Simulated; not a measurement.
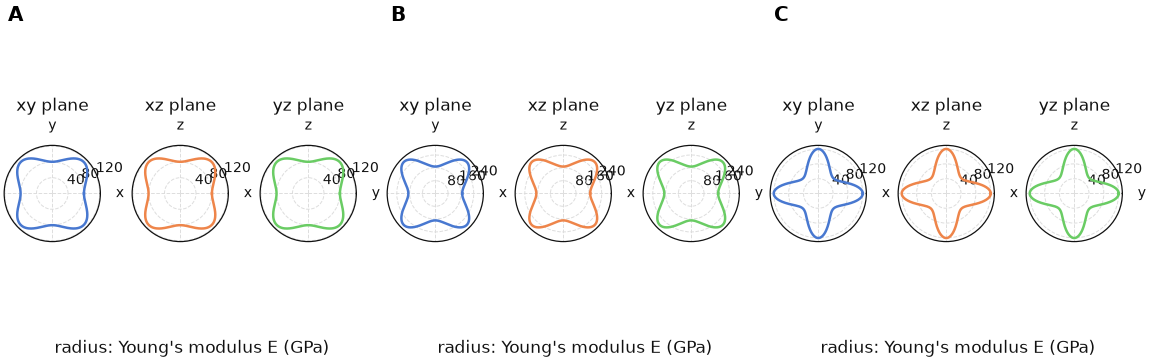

Each panel shows the Young's modulus as a function of direction in the xy, xz and yz planes for one of these solids: GaAs, F-43m (No. 216), 22.6 Å³/atom; GaN, F-43m (No. 216), 11.4 Å³/atom; SnSe, Fm-3m (No. 225), 27.3 Å³/atom.

How it was computed, with an electronic-structure code: all-electron LAPW DFT, no spin polarisation; elastic constants in Voigt order on the axes of the given cell. Level: PBEsol.

### Match the panels to the solids.

A is GaAs (E along x, y, z: 80.4, 80.4, 80.4 GPa); B is GaN (E along x, y, z: 168, 168, 168 GPa); C is SnSe (E along x, y, z: 120, 120, 120 GPa).

Timing: 3 timed runs behind this (PBEsol elastic-constant) took 23 s to 4.2 min of wall time each, on one thread of various Arm Neoverse and Intel Xeon processors. Shared hosts; development build.
